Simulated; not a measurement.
Take the following structure.

```
In As
1.0
     4.36514    0.00000    0.00000
     0.00000    7.17290    0.00000
     0.00000    0.00000   20.04043
In As
4 4
Direct
  0.00000 0.99951 0.37424
  0.50000 0.49951 0.43712
  0.50000 0.99951 0.56288
  0.00000 0.49951 0.62576
  0.00000 0.62499 0.37424
  0.50000 0.12499 0.43712
  0.50000 0.62499 0.56288
  0.00000 0.12499 0.62576
```

Work out the structure from the coordinates.

Answer. Chemical formula InAs. In the cell are 4 In, 4 As, which makes 4 formula units. In takes two kinds of site: two a cell with three As in a trigonal pyramidal arrangement at 2.68 to 2.69 Å; two a cell with four As in a tetrahedral arrangement at 2.68 to 2.69 Å. As takes two kinds of site: two a cell with three In in a trigonal pyramidal arrangement at 2.68 to 2.69 Å; two a cell with four In in a tetrahedral arrangement at 2.68 to 2.69 Å. The contacts within bonding distance build InAs layers parallel to (001).

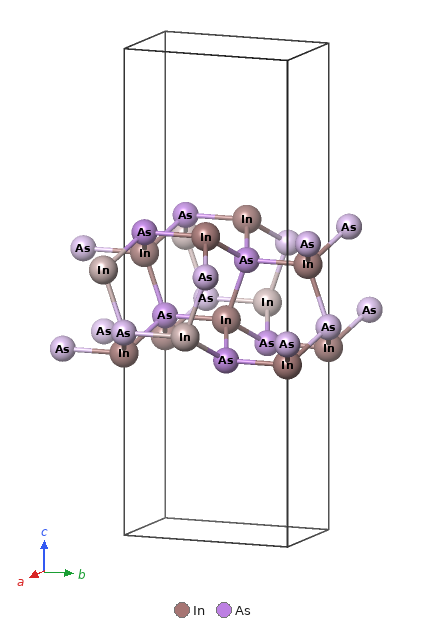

Drawn in the ball-and-stick manner and seen slightly off an axis. The lines enclose the simulation cell; boundary atoms appear with their images. Atoms just outside the outline that bond to atoms inside are added, in fainter colours. Colours: indium brown, arsenic purple.

Origin of the cell: a structure based on an entry of the Materials Project, from which, or from its relaxed cell, a slab was cut. Earlier steps of the study, as a rule a relaxation of our own, may have changed the cell and positions, so they can lie some per cent off the listed ones. It went into a calculation with the program.

At this level of theory the run's own cell isn't at rest (force components up to 0.9 eV/Å), so its distances can differ from those at equilibrium, the more so the softer the solid.

Cost: the PBE single point behind this (8 atoms in its input) needed 74 s of wall time on one thread of Intel Xeon Platinum 8488C (Sapphire Rapids), with a peak memory of 0.96 GiB. The command was `dft run input.yaml --threads 1 --pin off --max-ram 2560MiB --backend cpu --events-out ev --progress --plain --runs-dir out`. The host was shared with other jobs. The program was a development build.
